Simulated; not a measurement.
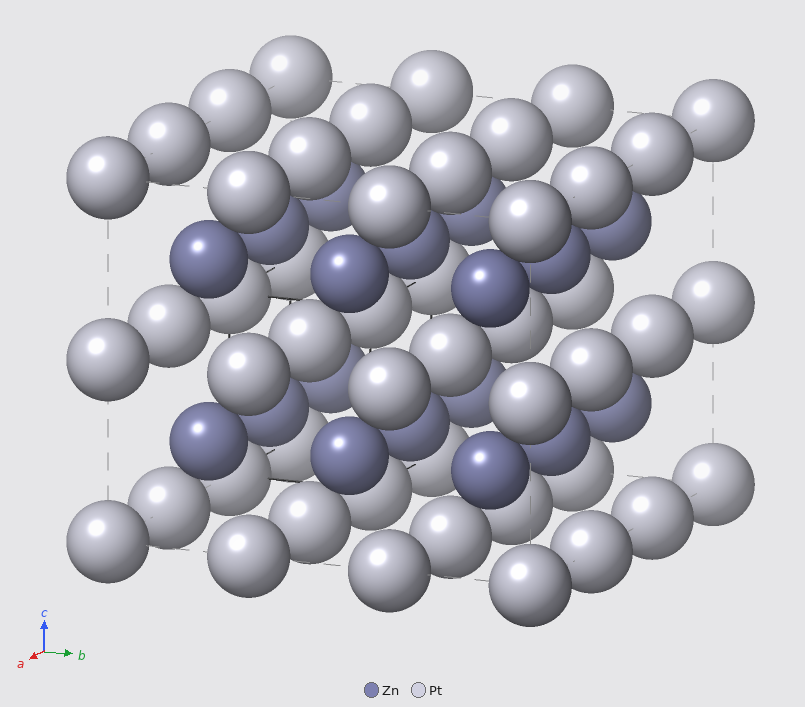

This spheres-only model is shown slightly off an axis. A 3×3×2 array of cells is drawn; the conventional unit cell has the solid edges. Cell: a = 2.794 Å, b = 2.794 Å, c = 3.413 Å, α = 90.00°, β = 90.00°, γ = 90.00°.

Characterise what is shown.

- The stoichiometry is ZnPt.
- Space group P4/mmm (No. 123), lattice primitive tetragonal.
- The prototype is CuAu (L1₀) type.
- Counting shared atoms by their share gives 1 Zn, 1 Pt, or 2 atoms.
- The Zn atoms are each bonded to eight Pt and four Zn in a distorted cuboctahedral arrangement (about 2.6 Å to Pt, 2.8 Å to Zn). The coordination shell of Pt holds eight Zn and four Pt in a distorted cuboctahedral arrangement (about 2.6 Å to Zn, 2.8 Å to Pt).

Provenance: a structure based on an entry of the Crystallography Open Database. It was relaxed at fixed volume with DFT LDA, scalar-relativistic, plane waves, PAW.

At this level of theory the cell isn't at rest (compressed, at 5 GPa), so its distances can differ from those at equilibrium, the more so the softer the solid.

The LDA fixed-volume relaxation behind this (2 atoms in its input) took 37 s of wall time on one thread of Arm Neoverse V1, with a peak memory of 0.43 GiB. The host was shared, so the time is rough. The program was a development build.
